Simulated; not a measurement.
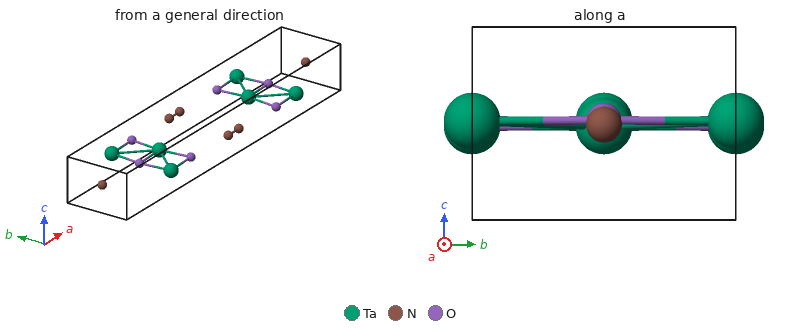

View from a general direction and along the a axis, drawn as a ball-and-stick model. The frame is the conventional unit cell; atoms at its boundary are shown with their periodic copies.

Size of the cell: a = 22.447 Å, b = 4.022 Å, c = 2.945 Å, α = 90.00°, β = 92.51°, γ = 90.00°.

### Read off the composition.

TaNO. The cell holds 4 Ta, 4 N, 4 O, counting shared atoms by their share.

### Lattice type?

Base-centred monoclinic.

### Give the space group.

C2/m (No. 12), with Ta on 4i, N on 4i and O on 4i.

### What is N bonded to?

One N at about 1.1 Å.

The structure comes from a structure listed in the Materials Project, with elements exchanged, so it need not be a known form of the compound. The structure drawn was relaxed with DFT PBE, scalar-relativistic, plane waves, PAW.

Time and hardware: the PBE cell relaxation behind this (6 atoms in its input) took 3.7 min (wall time) on one thread (processor not recorded). The program was a development build.
